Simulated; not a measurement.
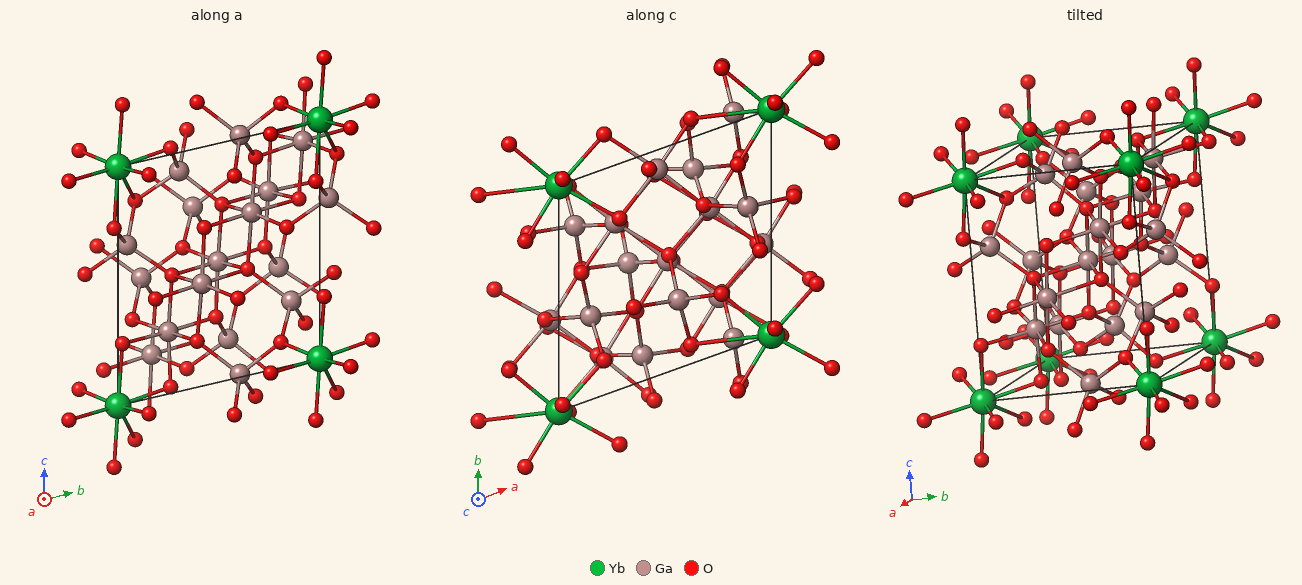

Structure drawing (ball-and-stick), viewed along the a axis, along the c axis and slightly off an axis. The frame is the simulation cell; atoms at its boundary are shown with their periodic copies. Some atoms of the next cells are drawn as well. Cell: a = 7.639 Å, b = 7.757 Å, c = 8.519 Å, α = 72.52°, β = 75.43°, γ = 67.19°.

It has the composition YbGa15O24. The cell has no symmetry but its translations (space group P1). With Z = 1, the cell contains 1 Yb, 15 Ga, 24 O.

The structure was taken from a structure listed in the Materials Project, repeated into a supercell with a point defect put in. The atoms were relaxed in a fixed cell with the program, DFT PBE+U, scalar-relativistic, plane waves, PAW.

A run of the PBE+U relaxation behind this (40 atoms in its input) took 6.5 min (wall time) on 8 threads of Arm Neoverse V1, with a peak memory of 3.8 GiB. The host was shared, so the time is rough. The program was a development build.
